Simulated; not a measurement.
System: SnO, space group P4/nmm, 4 atoms in the cell.

```cif
data_structure
_symmetry_space_group_name_H-M 'P 1'
_symmetry_Int_Tables_number 1
_cell_length_a 3.8137
_cell_length_b 3.8137
_cell_length_c 4.8869
_cell_angle_alpha 90.000
_cell_angle_beta 90.000
_cell_angle_gamma 90.000
_cell_volume 71.08
loop_
_atom_site_label
_atom_site_type_symbol
_atom_site_fract_x
_atom_site_fract_y
_atom_site_fract_z
_atom_site_occupancy
Sn1 Sn 0.50000 0.00000 0.76463 1
Sn2 Sn 0.00000 0.50000 0.23537 1
O1 O 0.00000 0.00000 0.00000 1
O2 O 0.50000 0.50000 0.00000 1
```

Computed with an electronic-structure code: LDA, built-in PAW, no spin polarisation, no spin-orbit coupling, 7×7×6 k mesh, 420 eV cutoff, Fermi-Dirac smearing of 0.05 eV.

What will the band structure look like? The path is Γ–X–M–Γ–Z–R–A–Z|X–R|M–A.

The bands leave a gap. The gap along this path is 0.21 eV and indirect, from the valence-band top between M and Γ to the conduction-band bottom at M; the smallest direct gap is 2.00 eV, between Γ and Z. At Γ the top valence band lies only 0.02 eV lower. The top valence band spans 2.6 eV and the lowest conduction band 2.9 eV. The direct gaps are 4.87 eV at A, 5.72 eV at X and 3.69 eV at Z.

The PAW data sets were made with another functional. LDA, GGA and most meta-GGA functionals understate gaps. The cell is at −3 GPa in this functional. The usual form of SnO is litharge (tetragonal).

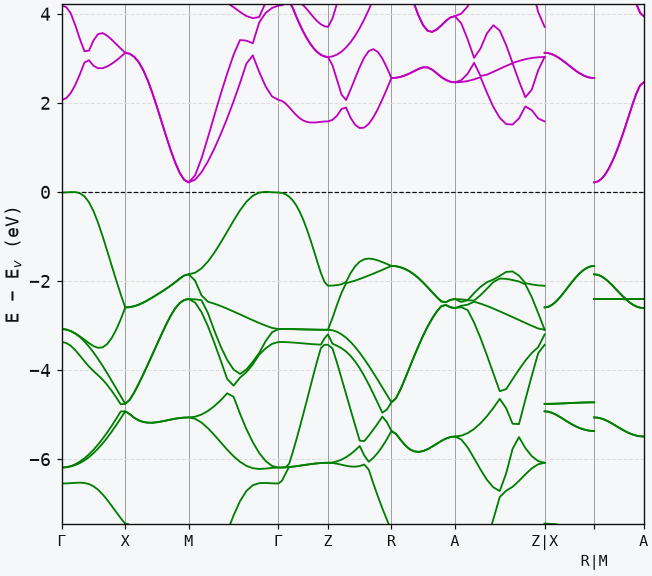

Band structure. Energies are counted from the top of the valence band.

Cost: the SVWN5 band structure behind this (4 atoms in its input) took 16 s of wall time on 2 threads of Intel Xeon at 2.5 GHz (Skylake/Cascade Lake), with a peak memory of 0.4 GiB. Command: `dft run input.yaml --threads 2 --pin off --max-ram 5120MiB --backend cpu --events-out ev --progress --plain --runs-dir out`. The host was shared, and the program was a development build.
